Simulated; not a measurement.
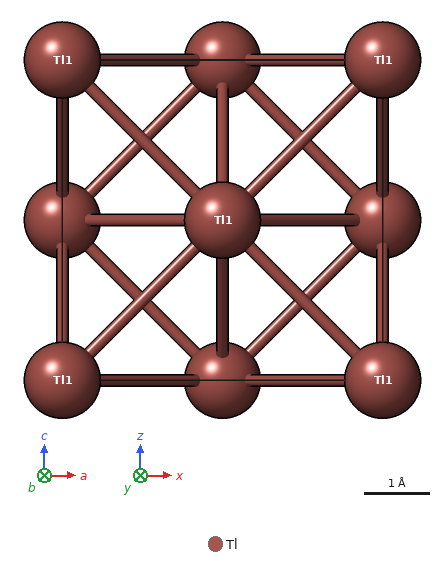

A scan of a crystal of Tl (Fm-3m): the ratio of the cell's length along z to its lengths across, counted as 1 for the reference, is changed at fixed volume (a tetragonal or Bain path), with the atoms kept at their fractional coordinates. x, y and z are the Cartesian axes of the input. The picture shows the reference cell. The picture is a ball-and-stick view of the conventional cell (4 times the calculation's cell), seen along the b axis. Lengths and directions refer to the drawn axes.

These are results of DFT PBE+D3(BJ), scalar-relativistic, plane waves, PAW, not measurements. Set-up: plane-wave cutoff 420 eV; k-point mesh 18 × 18 × 18; occupations gaussian; smearing width 0.15 eV; no spin polarisation. Energies (free energies at the smearing named) are counted from the cell as listed in its source, which wasn't relaxed.

Input file:
```yaml
crystal:
  lattice:
    - [0.0, 2.466341233, 2.466341233]
    - [2.466341233, 0.0, 2.466341233]
    - [2.466341233, 2.466341233, 0.0]
  atoms:
    - { symbol: Tl, position: [0.0, 0.0, 0.0] }
basis:
  ecutwfc: 420
kpoints:
  mp_grid: { grid: [18, 18, 18] }
hamiltonian:
  xc: pbe
  dispersion: d3bj
scf:
  occupations: { method: gaussian, width: 0.15 }
output:
  forces: true
  stress: true
  eigenvalues: true
```

**What energies does the calculation give (the relative ratio: 0.650, 0.707, 0.780, 0.850, 0.920, 0.960, 1.000, 1.050, 1.100, 1.200, 1.300, 1.414, 1.500)?**

| axial ratio over its reference value | ΔE (meV/atom) |
| --- | --- |
| 0.650 | −9.0 |
| 0.707 | −12.1 |
| 0.780 | −7.0 |
| 0.850 | −0.3 |
| 0.920 | 0.8 |
| 0.960 | 0.2 |
| 1.000 | 0.0 |
| 1.050 | 0.2 |
| 1.100 | 1.7 |
| 1.200 | 10.8 |
| 1.300 | 33.4 |
| 1.414 | 79.2 |
| 1.500 | 128.6 |

The lowest computed point lies at the relative ratio 0.707 (−12.1 meV/atom). At the ends of the scan the energy is −9.0 meV/atom (0.65) and 128.6 meV/atom (1.50). The unrelaxed reference is under a pressure of −0.7 GPa. The distortion takes the space group from Fm-3m to I4/mmm, except for Im-3m at 0.707. At the relative ratio 1.50 the cell of the drawing goes a 4.933 → 4.309 Å, b 4.933 → 4.309 Å, c 4.933 → 6.464 Å.

The computed profile:

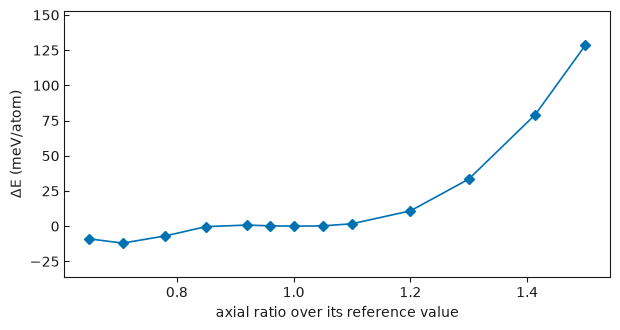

Run times: 13 of the runs behind this (PBE+D3(BJ) single point) took 1.6 to 4.3 s of wall time each (median 3.9 s), on one thread (processor not recorded). The program was a development build.
